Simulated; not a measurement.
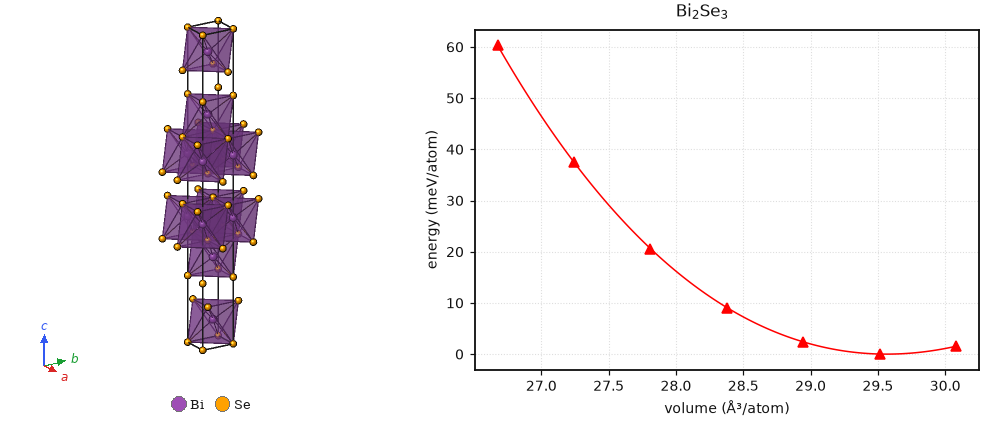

The figure shows the energy against volume for Bi₂Se₃, space group R-3m (No. 166). The conventional cell is drawn beside the plot.

Starting cell:
```xyz
5
Lattice="2.0715 1.1960 9.5453 -2.0715 1.1960 9.5453 0.0000 -2.3920 9.5453" Properties=species:S:1:pos:R:3 pbc="T T T"
Bi    0.0000    0.0000   17.1587
Bi    0.0000    0.0000   11.4773
Se    0.0000    0.0000   22.5738
Se    0.0000    0.0000    6.0622
Se    0.0000    0.0000    0.0000
```

Computed with an electronic-structure code: plane-wave DFT, no spin polarisation; energies at scaled volumes of the given cell, shape and fractions fixed, counted from the fit's minimum, third-order Birch-Murnaghan fit. Level: PBE.

k mesh 8×8×8; occupations Fermi–Dirac; smearing width 0.05 eV; potentials built-in PAW; wave cutoff 420 eV; density cutoff 1680 eV.

This calculation gives: equilibrium volume 29.57 Å³/atom and bulk modulus 56.7 GPa.

Now the level changes from PBE to PBEsol. How do these quantities change?

The equilibrium volume falls from 29.57 to 28.23 Å³/atom (−4.5 %) and the bulk modulus rises from 56.7 to 63.9 GPa (+13 %).

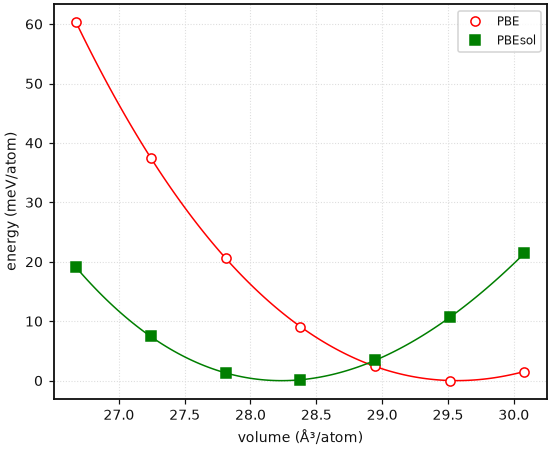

The two results together.

For both, limits of the calculation: spin-orbit coupling left out, heavy elements; the atomic fractions, and in a volume scan the shape, are frozen while scaling, which makes layered, chain and framework solids too stiff.

V0 and the bulk modulus come from third-order Birch–Murnaghan fits.

Wall time of the runs with 5 atoms in the input: PBEsol single point (7 runs), 5.4 to 8 s each; PBE single point (7 runs), 8.6 to 17 s each; PBEsol equation of state, 44 s; PBE equation of state, 82 s. They ran on 2 threads of Arm Neoverse V2 or Intel Xeon 6975P-C (Granite Rapids). This isn't a like-for-like benchmark. The hosts were shared, and the program was a development build.
